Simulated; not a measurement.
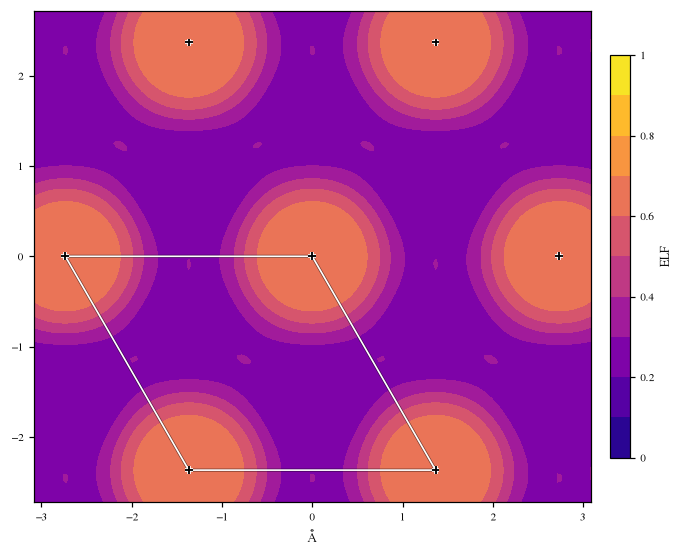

The ELF on a plane through atoms (crosses mark nuclei in the plane).

Level of theory: DFT r2SCAN, scalar-relativistic, plane waves, PAW.

Candidates:
A. GaN, a = 4.50 Å, b = 4.50 Å, c = 4.50 Å, α = 90.00°, β = 90.00°, γ = 90.00°. Space group F-43m; a cell that goes back to a database of computed crystals (as listed there, or changed since), not necessarily the ambient phase.
B. Pt, a = 2.73 Å, b = 2.73 Å, c = 4.77 Å, α = 90.00°, β = 90.00°, γ = 120.00°. Space group P6₃/mmc; a cell that goes back to a database of computed crystals (as listed there, or changed since), not necessarily the ambient phase.

Question: Which candidate gave the map?

Answer: Candidate B: Pt on the (001) plane of the conventional cell, which holds Pt. Pt–Pt (2.73 Å): the ELF is about 0.30 at the midpoint; no shared electron pair shows on this line.

Of two timed runs behind this (r2SCAN single point), the shorter took 2.7 s of wall time and the longer 8.5 s, on 1 to 2 threads of Intel Xeon 6975P-C (Granite Rapids) or Intel Xeon Platinum 8488C (Sapphire Rapids). Shared hosts; development build.
